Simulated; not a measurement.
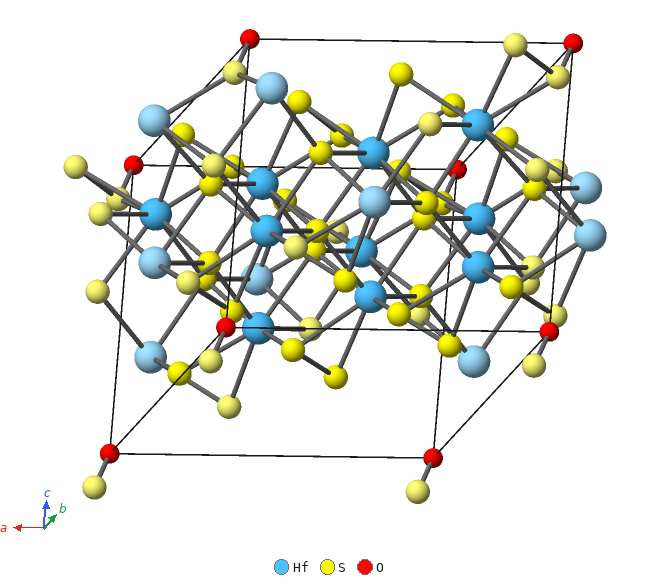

The image is a ball-and-stick drawing of a crystal, viewed from a general direction. The wireframe shows the simulation cell. Every bond is drawn to its end, so some atoms lie outside the box, in fainter colours. Cell: a = 8.736 Å, b = 8.736 Å, c = 9.079 Å, α = 94.08°, β = 94.08°, γ = 109.55°.

What is this?

Formula: Hf8S24O. The atoms as placed leave only P1. Atoms per cell: 33 (8 Hf, 24 S, 1 O).

The model was built from a structure listed in the Materials Project, repeated into a supercell with a point defect put in. The atoms were relaxed in a fixed cell with DFT PBEsol, scalar-relativistic, plane waves, PAW.

The PBEsol relaxation behind this (33 atoms in its input) needed 1.8 min on 4 threads of AMD EPYC 9R45 (Zen 5), with a peak memory of 2.8 GiB. The host was shared, so the time is rough. The program was a development build.
